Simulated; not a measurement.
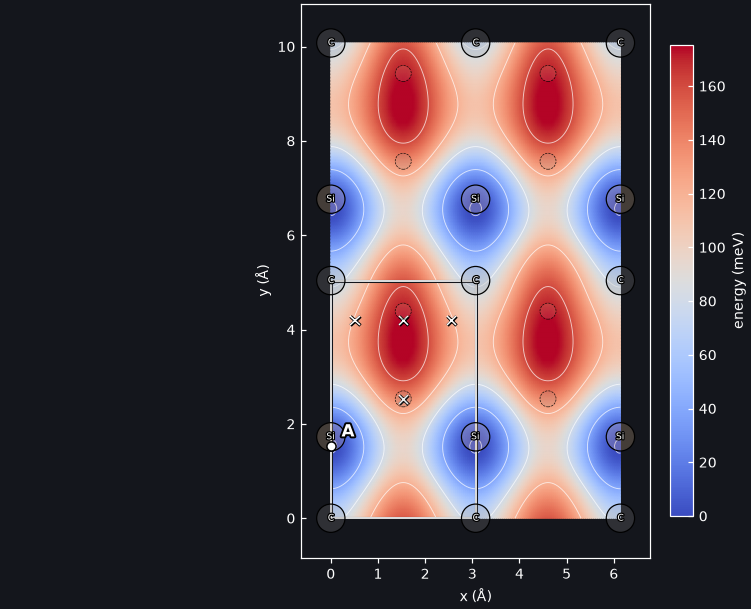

Cu on a SiC(100) slab cut from the P6_3mc phase, its upper half relaxed before the scan (16 atoms of substrate and one adsorbate in a 2 × 1 cell). Cu is moved over the surface cell at a fixed height above a rigid substrate; the origin of the map has the adsorbate above C15; the height is held at 3.10 Å. Places are given modulo a cell vector. The map is drawn in real space over the plane of the surface. The grid has 6 × 6 points; 21 points were computed and 11 follow by symmetry. At 4 points there is no value. Places are given in fractions of the 1 × 1 surface cell. Energies are in meV, from the lowest grid point. At a fixed height the lowest place need not be the adsorption site. All numbers below come from DFT PBE+D3(BJ), scalar-relativistic, plane waves, PAW. Settings: cutoff 420 eV, k-mesh 5×5×1, gaussian smearing 0.05 eV, spin-polarised.

Drawn: a smooth colour map with a few white contour lines, crosses at grid points without a value, labelled circles for the atoms of the top layer and small ones for the second layer, the outline of one cell of the 2 × 2 shown, the point A. Between grid points the surface is interpolated.

Q: Find the lowest pass out of the well at A.

A: The easiest path leads from the well at the top site over a surface Si atom, (0/6, 2/6) of the cell vectors to its copy one period on. Its highest point lies about 97.7 meV above the bottom of the first well on the interpolated surface, at about (0.50, 0.29) of the cell vectors. This is the barrier on the constrained surface; relaxing the other coordinates would change it.

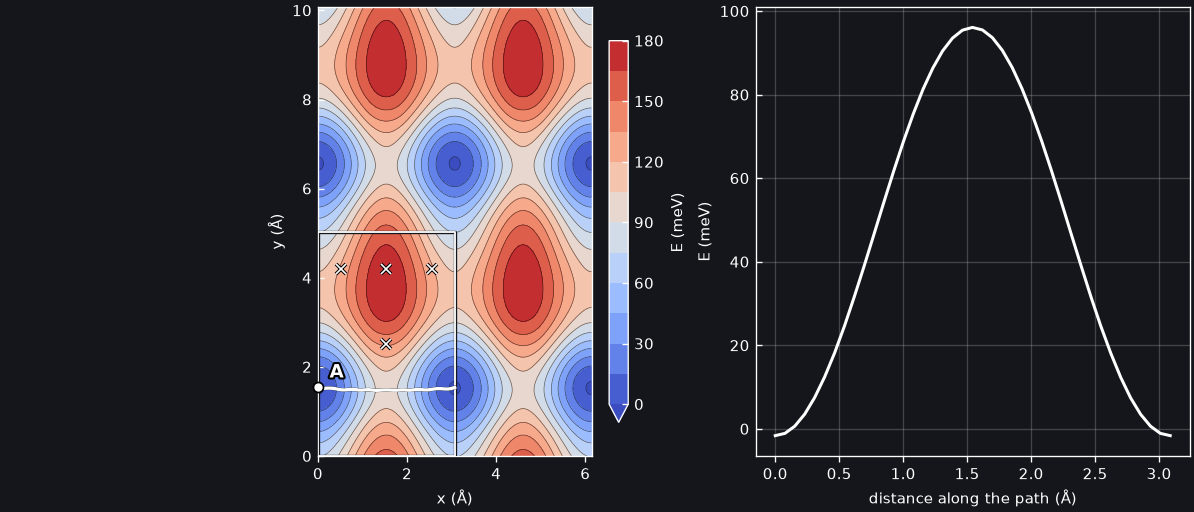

The picture shows filled contours, crosses at grid points without a value, a line along the lowest path, the outline of one cell of the 2 × 2 shown, the energy along the path at the right. Between grid points the surface is interpolated.

PAW datasets: the set soft_1.

A run of the calculation behind this (17 atoms in its input) took 25 min of wall time on 4 threads of Arm Neoverse V1. Launch command: `dft run input.yaml --threads 4 --pin off --max-ram 12288MiB --backend cpu --events-out ev --progress --plain --runs-dir out`. The host was shared, and the program was a development build.
